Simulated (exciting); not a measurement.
# Ta (Fm-3m) in exciting: equation of state

Aim: energy against volume of Ta in PBE, for its equilibrium volume and stiffness.

Everything below comes from runs of exciting sodium. Logs are shortened: lines on timing, memory, paths and dates and some standing lists are left out, and cuts for length are marked.

### 1 The crystal as given

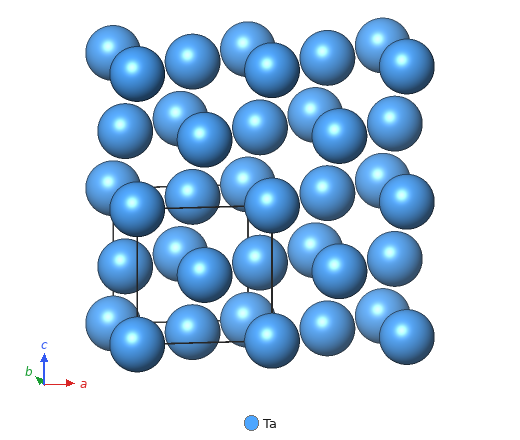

The structure, seen slightly off an axis (tantalum blue).

This isn't the form of Ta at room conditions, which is bcc.

### 2 Equation of state, PBE, 17.66 Å³/atom (volume scaled by 0.94)

The input, input.xml:

```xml
<input>
  <title>Ta</title>
  <structure speciespath="./" tshift="false">
    <crystal scale="1">
      <basevect>0.000000000000 3.905925362645 3.905925362645</basevect>
      <basevect>3.905925362645 0.000000000000 3.905925362645</basevect>
      <basevect>3.905925362645 3.905925362645 0.000000000000</basevect>
    </crystal>
    <species speciesfile="Ta.xml" rmt="2.3">
      <atom coord="0.000000000000 0.000000000000 0.000000000000"/>
    </species>
  </structure>
  <groundstate do="fromscratch" ngridk="11 11 11" rgkmax="9" gmaxvr="14" lmaxapw="10" lmaxmat="10" lmaxvr="8" xctype="GGA_PBE" stype="Fermi Dirac" swidth="0.00183747" nempty="12" ValenceRelativity="iora*" epsengy="1e-05" epspot="1e-05" maxscl="60" outputlevel="normal"/>
</input>
```

Potentials or basis: all-electron LAPW+lo, shipped species files, valence relativity iora*.

Launch:

```bash
$ OMP_NUM_THREADS=1 exciting_smp
```

INFO.OUT:

```text
================================================================================
EXCITING SODIUM started
All units are atomic (Hartree, Bohr, etc.)
================================================================================

********************************************************************************
* Ground-state run starting from atomic densities                              *
********************************************************************************

++++++++++++++++++++++++++++++++++++++++++++++++++++++++++++++++++++++++++++++++
+ Starting initialization                                                      +
++++++++++++++++++++++++++++++++++++++++++++++++++++++++++++++++++++++++++++++++

 Lattice vectors (cartesian) :
      0.0000000000      3.9059253626      3.9059253626
      3.9059253626      0.0000000000      3.9059253626
      3.9059253626      3.9059253626      0.0000000000

 Reciprocal lattice vectors (cartesian) :
     -0.8043145636      0.8043145636      0.8043145636
      0.8043145636     -0.8043145636      0.8043145636
      0.8043145636      0.8043145636     -0.8043145636

 Unit cell volume                           :     119.1795705832
 Brillouin zone volume                      :       2.0813148783

 Species :    1 (Ta)
     parameters loaded from                 :    Ta.xml
     name                                   :    tantalum
     nuclear charge                         :     -73.00000000
     electronic charge                      :      73.00000000
     atomic mass                            :  329847.84330000
     muffin-tin radius                      :       2.30000000
     # of radial points in muffin-tin       :     450

     atomic positions (lattice) :
       1 :   0.00000000  0.00000000  0.00000000

 Total number of atoms per unit cell        :       1

 Spin treatment                             :    spin-unpolarised

 Number of Bravais lattice symmetries       :      48
 Number of crystal symmetries               :      48

 k-point grid                               :      11   11   11
 Total number of k-points                   :      56
 k-point set is reduced with crystal symmetries

 R^MT_min * |G+k|_max (rgkmax)              :       9.00000000
 Species with R^MT_min                      :       1 (Ta)
 Maximum |G+k| for APW functions            :       3.91304348
 Maximum |G| for potential and density      :      14.00000000

 G-vector grid sizes                        :      25    25    25
 Total number of G-vectors                  :    5577

 Maximum angular momentum used for
     APW functions                          :      10
     computing H and O matrix elements      :      10
     potential and density                  :       8
     inner part of muffin-tin               :       2

 Total nuclear charge                       :     -73.00000000
 Total electronic charge                    :      73.00000000
 Total core charge                          :      46.00000000
 Total valence charge                       :      27.00000000

 Number of empty states                     :      12
 Total number of valence states             :      26

 Maximum Hamiltonian size                   :     156
 Maximum number of plane-waves              :     129
 Total number of local-orbitals             :      27

 Exchange-correlation type                  :      20
     Perdew-Burke-Ernzerhof, Phys. Rev. Lett. 77, 3865 (1996)
     Generalised gradient approximation (GGA)

 Smearing scheme                            :    Fermi-Dirac
 Smearing width                             :       0.00183747

 Using multisecant Broyden potential mixing

++++++++++++++++++++++++++++++++++++++++++++++++++++++++++++++++++++++++++++++++
+ Ending initialization                                                        +
++++++++++++++++++++++++++++++++++++++++++++++++++++++++++++++++++++++++++++++++

********************************************************************************
* Groundstate module started                                                   *
********************************************************************************
 Output level for this task is set to normal

++++++++++++++++++++++++++++++++++++++++++++++++++++++++++++++++++++++++++++++++
+ Self-consistent loop started                                                 +
++++++++++++++++++++++++++++++++++++++++++++++++++++++++++++++++++++++++++++++++
 Density and potential initialised from atomic data

++++++++++++++++++++++++++++++++++++++++++++++++++++++++++++++++++++++++++++++++
+ SCF iteration number :    1                                                  +
++++++++++++++++++++++++++++++++++++++++++++++++++++++++++++++++++++++++++++++++
 Total energy                               :    -15614.44043511
 _______________________________________________________________
 Fermi energy                               :         0.51305451
 Kinetic energy                             :     17549.80140204
 Coulomb energy                             :    -32846.80838527
 Exchange energy                            :      -313.00566587
 Correlation energy                         :        -4.42778602

 DOS at Fermi energy (states/Ha/cell)       :        35.58685949

 Electron charges :
     core                                   :        46.00000000
     core leakage                           :         0.00000936
     valence                                :        27.00000000
     interstitial                           :         2.86547125
     charge in muffin-tin spheres :
                  atom     1    Ta          :        70.13452875
     total charge in muffin-tins            :        70.13452875
     total charge                           :        73.00000000

++++++++++++++++++++++++++++++++++++++++++++++++++++++++++++++++++++++++++++++++
+ SCF iteration number :    2                                                  +
++++++++++++++++++++++++++++++++++++++++++++++++++++++++++++++++++++++++++++++++
 Total energy                               :    -15622.44602985
 _______________________________________________________________
 Fermi energy                               :         0.50952582
 Kinetic energy                             :     17545.18876653
 Coulomb energy                             :    -32850.04951086
 Exchange energy                            :      -313.15657963
 Correlation energy                         :        -4.42870589

 DOS at Fermi energy (states/Ha/cell)       :        36.23255361

 Electron charges :
     core                                   :        46.00000000
     core leakage                           :         0.00000910
     valence                                :        27.00000000
     interstitial                           :         2.82279766
     charge in muffin-tin spheres :
                  atom     1    Ta          :        70.17720234
     total charge in muffin-tins            :        70.17720234
     total charge                           :        73.00000000
[... 244 lines left out ...]
 RMS change in effective potential (target) :  0.286128E-08  ( 0.100000E-04)
 Absolute change in total energy   (target) :  0.286183E-06  ( 0.100000E-04)
 Charge distance                   (target) :  0.449917E-09  ( 0.100000E-04)

++++++++++++++++++++++++++++++++++++++++++++++++++++++++++++++++++++++++++++++++
+ SCF iteration number :   12                                                  +
++++++++++++++++++++++++++++++++++++++++++++++++++++++++++++++++++++++++++++++++
 Total energy                               :    -15626.10549884
 _______________________________________________________________
 Fermi energy                               :         0.50571511
 Kinetic energy                             :     17541.96027188
 Coulomb energy                             :    -32850.42416489
 Exchange energy                            :      -313.21276560
 Correlation energy                         :        -4.42884022

 DOS at Fermi energy (states/Ha/cell)       :        37.81692804

 Electron charges :
     core                                   :        46.00000000
     core leakage                           :         0.00000897
     valence                                :        27.00000000
     interstitial                           :         2.76973064
     charge in muffin-tin spheres :
                  atom     1    Ta          :        70.23026936
     total charge in muffin-tins            :        70.23026936
     total charge                           :        73.00000000

 RMS change in effective potential (target) :  0.148386E-07  ( 0.100000E-04)
 Absolute change in total energy   (target) :  0.173391E-05  ( 0.100000E-04)
 Charge distance                   (target) :  0.230058E-08  ( 0.100000E-04)

++++++++++++++++++++++++++++++++++++++++++++++++++++++++++++++++++++++++++++++++
| Convergency criteria checked for the last 2 iterations                       +
| Convergence targets achieved. Performing final SCF iteration                 +
++++++++++++++++++++++++++++++++++++++++++++++++++++++++++++++++++++++++++++++++
 Total energy                               :    -15626.10549620
 _______________________________________________________________
 Fermi energy                               :         0.50571510
 Kinetic energy                             :     17541.96027293
 Coulomb energy                             :    -32850.42416338
 Exchange energy                            :      -313.21276553
 Correlation energy                         :        -4.42884022

 DOS at Fermi energy (states/Ha/cell)       :        37.81686116

 Electron charges :
     core                                   :        46.00000000
     core leakage                           :         0.00000897
     valence                                :        27.00000000
     interstitial                           :         2.76973071
     charge in muffin-tin spheres :
                  atom     1    Ta          :        70.23026929
     total charge in muffin-tins            :        70.23026929
     total charge                           :        73.00000000

++++++++++++++++++++++++++++++++++++++++++++++++++++++++++++++++++++++++++++++++
+ Self-consistent loop stopped                                                 +
++++++++++++++++++++++++++++++++++++++++++++++++++++++++++++++++++++++++++++++++
 STATE.OUT is written

********************************************************************************
* Groundstate module stopped                                                   *
********************************************************************************

--------------------------------------------------------------------------------
- CAUTION! Warnings have been written in file WARNING.OUT !                    -
--------------------------------------------------------------------------------
================================================================================
| EXCITING SODIUM stopped                                                      =
================================================================================
```

It took 30 s on 1 thread of Arm Neoverse V1, shared host; peak memory 0.1 GiB.

Results:

```
Free energy                                       : -425208.0037 eV
Band gap on the k mesh                            : none (metal or under the smearing width)
All electrons inside the program's atomic spheres : Ta 70.23 (radii Ta 2.3 bohr)
```

Caveat: the log's total energy holds no entropy term; the free energy is that total less TS from the occupations.

### 3 Equation of state, PBE, 18.04 Å³/atom (volume scaled by 0.96)

Edit input.xml of step 2 so:

```diff
@@ -4,5 +4,5 @@
     <crystal scale="1">
-      <basevect>0.000000000000 3.905925362645 3.905925362645</basevect>
-      <basevect>3.905925362645 0.000000000000 3.905925362645</basevect>
-      <basevect>3.905925362645 3.905925362645 0.000000000000</basevect>
+      <basevect>0.000000000000 3.933432785490 3.933432785490</basevect>
+      <basevect>3.933432785490 0.000000000000 3.933432785490</basevect>
+      <basevect>3.933432785490 3.933432785490 0.000000000000</basevect>
     </crystal>
```

Potentials or basis: all-electron LAPW+lo, shipped species files, valence relativity iora*.

Launch:

```bash
$ OMP_NUM_THREADS=1 exciting_smp
```

It took 28 s on 1 thread of Arm Neoverse V1, shared host; peak memory 0.1 GiB.

It converged, with:

```
Free energy                                       : -425208.0307 eV
Band gap on the k mesh                            : none (metal or under the smearing width)
All electrons inside the program's atomic spheres : Ta 70.20 (radii Ta 2.3 bohr)
```

Caveat: the log's total energy holds no entropy term; the free energy is that total less TS from the occupations.

### 4 Equation of state, PBE, 18.41 Å³/atom (volume scaled by 0.98)

Edit input.xml of step 3 so:

```diff
@@ -4,5 +4,5 @@
     <crystal scale="1">
-      <basevect>0.000000000000 3.933432785490 3.933432785490</basevect>
-      <basevect>3.933432785490 0.000000000000 3.933432785490</basevect>
-      <basevect>3.933432785490 3.933432785490 0.000000000000</basevect>
+      <basevect>0.000000000000 3.960560765502 3.960560765502</basevect>
+      <basevect>3.960560765502 0.000000000000 3.960560765502</basevect>
+      <basevect>3.960560765502 3.960560765502 0.000000000000</basevect>
     </crystal>
```

Launch:

```bash
$ OMP_NUM_THREADS=1 exciting_smp
```

Wall time 30 s (1 thread of Arm Neoverse V1, shared host); peak memory 0.1 GiB.

Results (log left out):

```yaml
Free_energy: -425208.0471 eV
Band_gap_on_the_k_mesh: none (metal or under the smearing width)
All_electrons_inside_the_program's_atomic_spheres: Ta 70.17 (radii Ta 2.3 bohr)
```

Caveat: the log's total energy holds no entropy term; the free energy is that total less TS from the occupations.

### 5 Equation of state, PBE, 18.79 Å³/atom

Edit input.xml of step 4 so:

```diff
@@ -4,5 +4,5 @@
     <crystal scale="1">
-      <basevect>0.000000000000 3.960560765502 3.960560765502</basevect>
-      <basevect>3.960560765502 0.000000000000 3.960560765502</basevect>
-      <basevect>3.960560765502 3.960560765502 0.000000000000</basevect>
+      <basevect>0.000000000000 3.987322122960 3.987322122960</basevect>
+      <basevect>3.987322122960 0.000000000000 3.987322122960</basevect>
+      <basevect>3.987322122960 3.987322122960 0.000000000000</basevect>
     </crystal>
```

Launch:

```bash
$ OMP_NUM_THREADS=1 exciting_smp
```

It took 32 s on 1 thread of Arm Neoverse V1, shared host; peak memory 0.1 GiB.

Results (log left out):

* Free energy: -425208.0534 eV
* Band gap on the k mesh: none (metal or under the smearing width)
* All electrons inside the program's atomic spheres: Ta 70.14 (radii Ta 2.3 bohr)

Caveat: the log's total energy holds no entropy term; the free energy is that total less TS from the occupations.

### 6 Equation of state, PBE, 19.16 Å³/atom (volume scaled by 1.02)

Edit input.xml of step 5 so:

```diff
@@ -4,5 +4,5 @@
     <crystal scale="1">
-      <basevect>0.000000000000 3.987322122960 3.987322122960</basevect>
-      <basevect>3.987322122960 0.000000000000 3.987322122960</basevect>
-      <basevect>3.987322122960 3.987322122960 0.000000000000</basevect>
+      <basevect>0.000000000000 4.013728999357 4.013728999357</basevect>
+      <basevect>4.013728999357 0.000000000000 4.013728999357</basevect>
+      <basevect>4.013728999357 4.013728999357 0.000000000000</basevect>
     </crystal>
```

Potentials or basis: all-electron LAPW+lo, shipped species files, valence relativity iora*.

Launch:

```bash
$ OMP_NUM_THREADS=1 exciting_smp
```

Run time: 33 s. Hardware: 1 thread of Arm Neoverse V1, shared host; peak memory 0.1 GiB.

Results (log left out):

```
Free energy                                       : -425208.0507 eV
Band gap on the k mesh                            : none (metal or under the smearing width)
All electrons inside the program's atomic spheres : Ta 70.11 (radii Ta 2.3 bohr)
```

Caveat: the log's total energy holds no entropy term; the free energy is that total less TS from the occupations.

### 7 Equation of state, PBE, 19.54 Å³/atom (volume scaled by 1.04)

Edit input.xml of step 6 so:

```diff
@@ -4,5 +4,5 @@
     <crystal scale="1">
-      <basevect>0.000000000000 4.013728999357 4.013728999357</basevect>
-      <basevect>4.013728999357 0.000000000000 4.013728999357</basevect>
-      <basevect>4.013728999357 4.013728999357 0.000000000000</basevect>
+      <basevect>0.000000000000 4.039792905012 4.039792905012</basevect>
+      <basevect>4.039792905012 0.000000000000 4.039792905012</basevect>
+      <basevect>4.039792905012 4.039792905012 0.000000000000</basevect>
     </crystal>
```

Launch:

```bash
$ OMP_NUM_THREADS=1 exciting_smp
```

It took 33 s on 1 thread of Arm Neoverse V1, shared host; peak memory 0.1 GiB.

Results (log left out):

* Free energy: -425208.0402 eV
* Band gap on the k mesh: none (metal or under the smearing width)
* All electrons inside the program's atomic spheres: Ta 70.09 (radii Ta 2.3 bohr)

Caveat: the log's total energy holds no entropy term; the free energy is that total less TS from the occupations.

### 8 Equation of state, PBE, 19.92 Å³/atom (volume scaled by 1.06)

Edit input.xml of step 7 so:

```diff
@@ -4,5 +4,5 @@
     <crystal scale="1">
-      <basevect>0.000000000000 4.039792905012 4.039792905012</basevect>
-      <basevect>4.039792905012 0.000000000000 4.039792905012</basevect>
-      <basevect>4.039792905012 4.039792905012 0.000000000000</basevect>
+      <basevect>0.000000000000 4.065524763678 4.065524763678</basevect>
+      <basevect>4.065524763678 0.000000000000 4.065524763678</basevect>
+      <basevect>4.065524763678 4.065524763678 0.000000000000</basevect>
     </crystal>
```

Launch:

```bash
$ OMP_NUM_THREADS=1 exciting_smp
```

Wall time 34 s (1 thread of Arm Neoverse V1, shared host); peak memory 0.1 GiB.

The run converged. Its results:

```
Free energy                                       : -425208.0217 eV
Band gap on the k mesh                            : none (metal or under the smearing width)
All electrons inside the program's atomic spheres : Ta 70.06 (radii Ta 2.3 bohr)
```

Caveat: the log's total energy holds no entropy term; the free energy is that total less TS from the occupations.

### 9 Equation of state, PBE

Potentials or basis: all-electron LAPW+lo, shipped species files, valence relativity iora*.

This step only gathers the single runs of the series.

Results:

```yaml
Equilibrium_volume: 18.86 Å³/atom
Bulk_modulus: 189 GPa
Pressure_derivative_of_the_bulk_modulus: 3.5
```

Energy against volume, from the lowest point:
| volume (Å³/atom) | energy (meV/atom) |
| --- | --- |
| 17.661 | 49.63 |
| 18.036 | 22.69 |
| 18.412 | 6.25 |
| 18.788 | 0.00 |
| 19.164 | 2.69 |
| 19.539 | 13.12 |
| 19.915 | 31.62 |

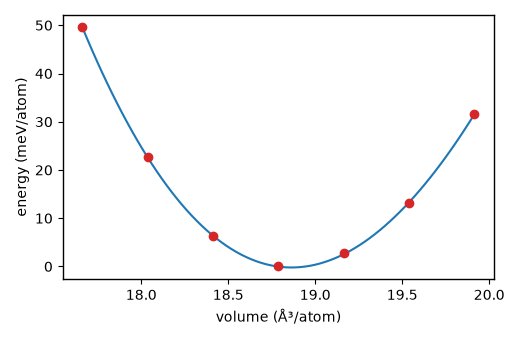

Energy against volume with the fitted curve.

Spin-orbit coupling is left out, which matters for the levels of Ta. Zero-point motion and thermal expansion aren't in these numbers.
